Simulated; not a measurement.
# Geometry relaxation, with input and output: WO3 (part 2 of 2)

The same run, continued: WO3 (8 atoms in the cell); DFT, PBE, plane waves, PAW, Ueff = 20 eV on W d, no spin polarisation; cutoff 420 eV, 8×8×4 k-mesh, Gaussian smearing of 0.02 eV. The structure derives from a Materials Project entry. Some settings of this run were made unusual or wrong on purpose.

Geometry of the input (Å; fractional positions):
```
2.7504  -2.7638  0.0000
2.7504  2.7638  0.0000
-0.1062  0.1067  7.5299
W  0.5561  0.4438  0.7502
W  0.4439  0.5562  0.2498
O  0.5000  0.5000  0.5000
O  0.5000  0.5000  0.0000
O  0.4822  0.0137  0.2499
O  0.9863  0.5178  0.2495
O  0.5178  0.9863  0.7501
O  0.0137  0.4822  0.7505
```

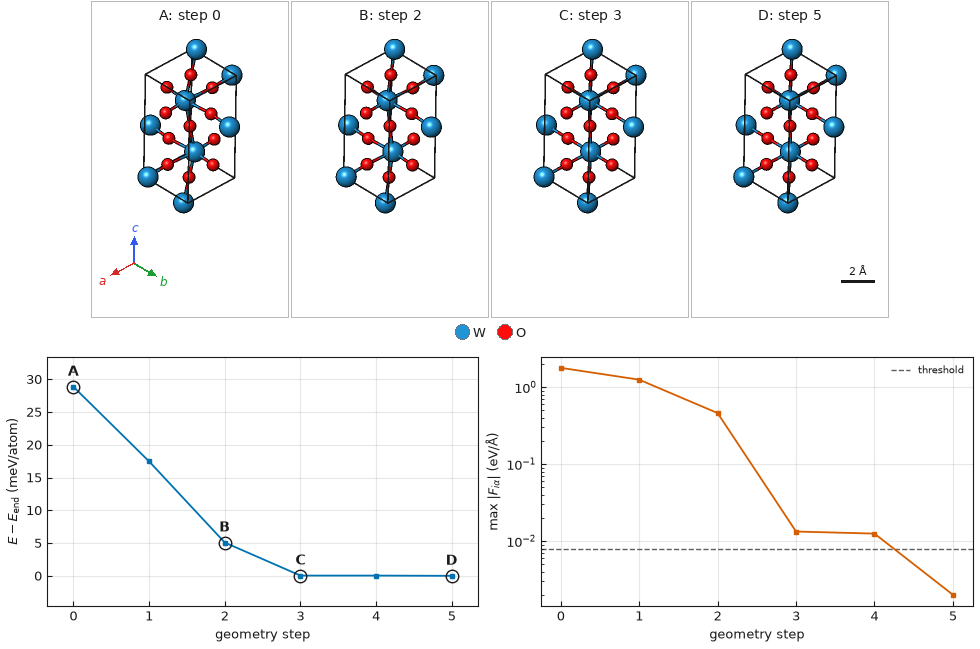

Figure 1. Frames of the relaxation (ball-and-stick view of the cell of the calculation, with bonded neighbours outside it, seen at an oblique angle) above the curves, on which the letters mark them (the first geometry is step 0 here and step 1 in the log).

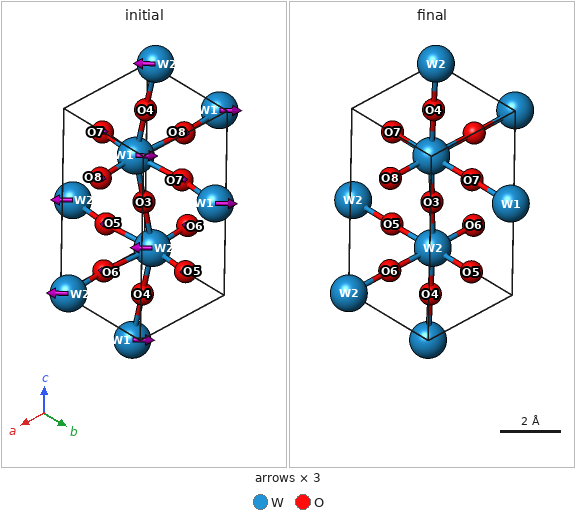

Figure 2. Before (left) and after (right) the relaxation, at one scale (ball-and-stick view of the cell of the calculation, with bonded neighbours outside it, seen at an oblique angle). The pink arrows give the displacements, magnified 3 times. The largest moves, 0.26 Å, are those of W1 and W2. Largest moves by element: W 0.26 Å, O 0.07 Å. The cell stays as it was. Among the contacts that change: W1–O7 2.121 → 1.976 Å, W1–O3 1.906 → 1.883 Å. Among the angles that change: O3–W1–O4 161.3° → 176.9°, O7–W1–O8 99.3° → 91.1°, O7–W1–O7 171.2° → 178.6°. The space group stays P-1 (No. 2). The energy falls by 28.8 meV per atom in 5 geometry steps. The largest force component goes from 1.8 to 0.002 eV/Å. (Atoms are counted from 1 in the order of the input.)

```
SCF converged after 6 iterations
Free energy (F): -24133.010781 eV
Harris-Foulkes:  -24133.010781 eV  (|F-HF|=1.28e-8)
Internal energy: -24133.010781 eV  (E = F + TS)
E sigma→0 (E₀):  -24133.010781 eV
Fermi energy:    8.232795 eV
--- Per-component energies (eV) ---
  E_band       = -732.772694
  E_kinetic    = 1931.894780
  E_local      = -5465.509093  (includes V_loc(G=0)·N_el)
  E_nonlocal   = 273.446968
  E_hartree    = 1998.793436
  E_xc         = -968.901679
  E_vxc        = -1031.607593  (∫ρ·V_xc dr)
  E_hubbard    = 37.317818  (on-site DFT+U / exact-exchange correction)
  E_vhub       = 19.678888  (the Hubbard potential's part of the band-sum identity)
  E_paw        = -18069.171472  (= ΣΔE_a)
  E_vpaw       = -458.276516  (= ΣTr[D̂ρ^β])
  E_aug_tail   = 0.015129  (compensation charges beyond the density's cutoff)
  E_ewald      = -3870.896668
  E_smearing   = -0.000000  (= −TS)
  E_closure    = -0.000000  (closes the sum)
  Σ components = -24133.010781   (vs F -24133.010781, Δ=0.00e0)
--- Forces (eV/Å), atoms counted from 1 ---
  atom   1  W     -0.00001445     0.00201017     0.00013763
  atom   2  W      0.00001445    -0.00201017    -0.00013763
  atom   3  O      0.00000000     0.00000000     0.00000000
  atom   4  O      0.00000000     0.00000000     0.00000000
  atom   5  O      0.00106643    -0.00051791    -0.00005141
  atom   6  O     -0.00117047    -0.00046661    -0.00005283
  atom   7  O     -0.00106643     0.00051791     0.00005141
  atom   8  O      0.00117047     0.00046661     0.00005283
  max |Σ_I F_I| component: 6.78e-21 eV/Å
--- Stress (GPa, compression-positive) ---
       -7.209216      -0.001380       0.770216
       -0.001380      -7.873791      -0.780408
        0.770216      -0.780408      11.196795
  P = ⅓ Tr σ = -1.2954 GPa (-12.954 kbar)
--- Band table (eV; the first three rows and the last of 132) ---
  k-point 0: bands = ["-72.7129", "-72.7092", "-36.6520", "-36.5997", "-36.5338", "-36.5310", "-36.5287", "-36.5262", "-12.2024", "-11.3342", "-10.9958", "-10.5833", "-10.5652", "-10.3892", "-1.7300", "2.8140", "2.8286", "2.8801", "3.3211", "3.3357", "3.8792", "3.8850", "4.2022", "5.0832", "5.1065", "5.2509", "5.4049", "5.5041", "5.5326", "5.5495", "5.5742", "5.6348", "9.6893", "9.7584", "10.0995", "10.3678", "10.3756", "10.7072", "10.7551", "12.4516"]
  k-point 1: bands = ["-72.7128", "-72.7103", "-36.6439", "-36.6069", "-36.5334", "-36.5314", "-36.5284", "-36.5266", "-12.0605", "-11.4279", "-10.9553", "-10.5807", "-10.5679", "-10.5530", "-1.1295", "2.0882", "2.8675", "2.8791", "3.1890", "3.2000", "4.1021", "4.1047", "4.3104", "4.9013", "4.9340", "5.0637", "5.3041", "5.5060", "5.5279", "5.5501", "5.5665", "5.5763", "9.6991", "9.7472", "10.6506", "10.6616", "10.7199", "10.7506", "10.8926", "12.1168"]
  k-point 2: bands = ["-72.7121", "-72.7121", "-36.6251", "-36.6247", "-36.5324", "-36.5324", "-36.5277", "-36.5273", "-11.7209", "-11.7201", "-10.8165", "-10.8126", "-10.5743", "-10.5742", "0.3838", "0.3879", "2.9985", "2.9994", "3.0101", "3.0104", "4.5060", "4.5068", "4.5293", "4.5326", "4.6170", "4.6249", "5.4328", "5.4374", "5.5162", "5.5162", "5.5585", "5.5589", "9.7218", "9.7236", "10.7281", "10.7301", "11.3643", "11.3666", "11.3703", "11.3706"]
  k-point 131: bands = ["-72.7122", "-72.7122", "-36.6220", "-36.6215", "-36.5626", "-36.5625", "-36.5580", "-36.5575", "-11.1270", "-11.1244", "-9.8905", "-9.8899", "-9.8787", "-9.8786", "-0.8654", "-0.8651", "-0.8096", "-0.8083", "0.5966", "0.5973", "3.0492", "3.0746", "3.0827", "3.0914", "3.1156", "3.1351", "6.0035", "6.0058", "6.0071", "6.0129", "6.7678", "6.7679", "12.1116", "12.1116", "12.1155", "12.1163", "12.2113", "12.2135", "15.1185", "15.1209"]
Occupation matrices written to [file]
--- Relaxed structure (6 steps of the walk, 6 accepted, 0 SCFs on fresh bases) ---
  F+E_penalty+E_count = -24133.01078106 eV   max|allowed force component| = 2.010e-3 eV/Å
  atoms:
    - { symbol: W, position: [0.5092708691665746, 0.49062734589920404, 0.7500807711336369] }
    - { symbol: W, position: [0.49072913083342545, 0.5093726541007959, 0.2499192288663633] }
    - { symbol: O, position: [0.5, 0.5, 0.5000000000000001] }
    - { symbol: O, position: [0.5, 0.5, -1.3498670388988361e-21] }
    - { symbol: O, position: [0.4966476103275101, 0.0027510810825340966, 0.2499487977869722] }
    - { symbol: O, position: [0.9973148589463027, 0.5034444907665401, 0.2498941746602159] }
    - { symbol: O, position: [0.5033523896724901, 0.997248918917466, 0.7500512022130279] }
    - { symbol: O, position: [0.0026851410536970245, 0.4965555092334596, 0.7501058253397842] }
```

## Trajectory as extended XYZ (Å, eV, eV/Å), 6 frames, from step=1 to step=6
```
8
Lattice="2.7504 -2.7638 0.0000 2.7504 2.7638 0.0000 -0.1062 0.1067 7.5299" Properties=species:S:1:pos:R:3:forces:R:3 step=1 energy=-24132.77999
W     2.6706   -0.2303    5.6492   -0.0004   1.7885   0.0980
W     2.7239    0.3371    1.8807    0.0004  -1.7885  -0.0980
O     2.6973    0.0534    3.7650    0.0000   0.0000   0.0000
O     2.7504    0.0000    0.0000    0.0000   0.0000   0.0000
O     1.3375   -1.2681    1.8818    0.7397   0.7049   0.0050
O     4.1104   -1.2681    1.8791   -0.7375   0.7036   0.0032
O     4.0571    1.3749    5.6481   -0.7397  -0.7049  -0.0050
O     1.2841    1.3749    5.6509    0.7375  -0.7036  -0.0032
8
Lattice="2.7504 -2.7638 0.0000 2.7504 2.7638 0.0000 -0.1062 0.1067 7.5299" Properties=species:S:1:pos:R:3:forces:R:3 step=2 energy=-24132.87106
W     2.6703   -0.1810    5.6503    0.0000   1.2553  -0.0006
W     2.7242    0.2878    1.8796    0.0000  -1.2553   0.0006
O     2.6973    0.0534    3.7650    0.0000   0.0000   0.0000
O     2.7504    0.0000    0.0000    0.0000   0.0000   0.0000
O     1.3465   -1.3004    1.8818    0.5105   0.5372  -0.0025
O     4.1021   -1.3004    1.8785   -0.5104   0.5379  -0.0074
O     4.0481    1.4071    5.6482   -0.5105  -0.5372   0.0025
O     1.2925    1.4071    5.6514    0.5104  -0.5379   0.0074
8
Lattice="2.7504 -2.7638 0.0000 2.7504 2.7638 0.0000 -0.1062 0.1067 7.5299" Properties=species:S:1:pos:R:3:forces:R:3 step=3 energy=-24132.97013
W     2.6705   -0.1209    5.6435   -0.0027   0.4077   0.4619
W     2.7240    0.2277    1.8865    0.0027  -0.4077  -0.4619
O     2.6973    0.0534    3.7650    0.0000   0.0000   0.0000
O     2.7504    0.0000    0.0000    0.0000   0.0000   0.0000
O     1.3594   -1.3035    1.8846   -0.0484   0.1096   0.0368
O     4.0888   -1.3031    1.8785    0.0529   0.1021   0.0550
O     4.0351    1.4103    5.6453    0.0484  -0.1096  -0.0368
O     1.3057    1.4098    5.6514   -0.0529  -0.1021  -0.0550
8
Lattice="2.7504 -2.7638 0.0000 2.7504 2.7638 0.0000 -0.1062 0.1067 7.5299" Properties=species:S:1:pos:R:3:forces:R:3 step=4 energy=-24133.01048
W     2.6704    0.0110    5.6482   -0.0002   0.0051   0.0069
W     2.7241    0.0957    1.8817    0.0002  -0.0051  -0.0069
O     2.6973    0.0534    3.7650    0.0000   0.0000   0.0000
O     2.7504    0.0000    0.0000    0.0000   0.0000   0.0000
O     1.3443   -1.3282    1.8816    0.0129  -0.0049   0.0016
O     4.1039   -1.3282    1.8818   -0.0133  -0.0044   0.0004
O     4.0502    1.4350    5.6483   -0.0129   0.0049  -0.0016
O     1.2907    1.4349    5.6482    0.0133   0.0044  -0.0004
8
Lattice="2.7504 -2.7638 0.0000 2.7504 2.7638 0.0000 -0.1062 0.1067 7.5299" Properties=species:S:1:pos:R:3:forces:R:3 step=5 energy=-24133.01048
W     2.6704    0.0110    5.6482   -0.0002   0.0051   0.0069
W     2.7241    0.0957    1.8817    0.0002  -0.0051  -0.0069
O     2.6973    0.0534    3.7650    0.0000   0.0000   0.0000
O     2.7504    0.0000    0.0000    0.0000   0.0000   0.0000
O     1.3443   -1.3282    1.8816    0.0121  -0.0051   0.0015
O     4.1039   -1.3282    1.8818   -0.0125  -0.0046   0.0003
O     4.0502    1.4350    5.6483   -0.0121   0.0051  -0.0015
O     1.2907    1.4349    5.6482    0.0125   0.0046  -0.0003
8
Lattice="2.7504 -2.7638 0.0000 2.7504 2.7638 0.0000 -0.1062 0.1067 7.5299" Properties=species:S:1:pos:R:3:forces:R:3 step=6 energy=-24133.01078
W     2.6704    0.0285    5.6481    0.0000   0.0020   0.0001
W     2.7241    0.0782    1.8819    0.0000  -0.0020  -0.0001
O     2.6973    0.0534    3.7650    0.0000   0.0000   0.0000
O     2.7504    0.0000    0.0000    0.0000   0.0000   0.0000
O     1.3470   -1.3384    1.8821    0.0011  -0.0005  -0.0001
O     4.1011   -1.3383    1.8817   -0.0012  -0.0005  -0.0001
O     4.0475    1.4451    5.6478   -0.0011   0.0005   0.0001
O     1.2934    1.4450    5.6482    0.0012   0.0005   0.0001
```

## Outcome

| quantity | value |
| --- | --- |
| outcome | converged |
| space group (tolerance 0.01 Å) | P-1 (2) |
| electrons treated | 64 |
| free energy | −24133.0108 eV |
| Fermi energy | 8.233 eV |
| gap on the k-point mesh | 2.91 eV |
| pressure | −1.30 GPa |
| final volume | 114.48 Å³ |
| largest force (length of the vector) at the end | 0.002 eV/Å |
| final cell | a = 3.899 Å, b = 3.899 Å, c = 7.531 Å, α = 89.99°, β = 91.15°, γ = 90.28° |
| hardware | 2 threads of AMD EPYC (Zen 3), 64 GiB of memory available, shared host |
| wall time | 2.9 min (CPU time 5.8 min) |
| peak memory | 1.1 GiB |

## Diagnosis

A setting was made wrong on purpose: an enormous or negative U (`hamiltonian.hubbard`). Such a U drives the occupations to unphysical values. The program still converged, but the numbers can't be taken as results for the intended system. The program warns: the SCF threshold is looser than advised for the printed stress.
